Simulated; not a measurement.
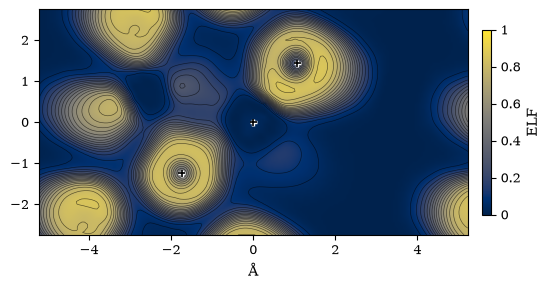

The electron localisation function on a plane through atoms (crosses mark nuclei in the plane).

All numbers below come from DFT PBEsol, scalar-relativistic, plane waves, PAW.

Candidates:
A. TaRu, a = 4.28 Å, b = 4.28 Å, c = 3.39 Å, α = 90.00°, β = 92.29°, γ = 90.00°. Space group C2/m; a structure from a database of computed crystals, not necessarily the ambient phase; changed on purpose from its base cell (strain -0.0400 x Voigt [0, 0, 0, 0, 1, 0], atoms carried along); computed without spin polarisation.
B. Al2O3, a = 2.86 Å, b = 2.86 Å, c = 9.32 Å, α = 90.00°, β = 90.00°, γ = 120.00°. Space group P-6m2; a structure from a database of computed crystals, not necessarily the ambient phase.

Which candidate gave the map?

Answer. Candidate B: Al2O3 on the (111) plane of the conventional cell, which holds Al and O. Al–O (1.79 Å): the ELF peaks at about 0.85 in the valence shell of O, 0.7 Å from its nucleus, and is about 0.85 at the midpoint.

Wall-clock times: PBEsol cell relaxation (5 atoms), 65 s; PBEsol single point (2 atoms), 77 s. They ran on one thread of Intel Xeon Platinum 8259CL (Skylake/Cascade Lake). Each time covers all that its run computed. The hosts were shared, and the program was a development build.
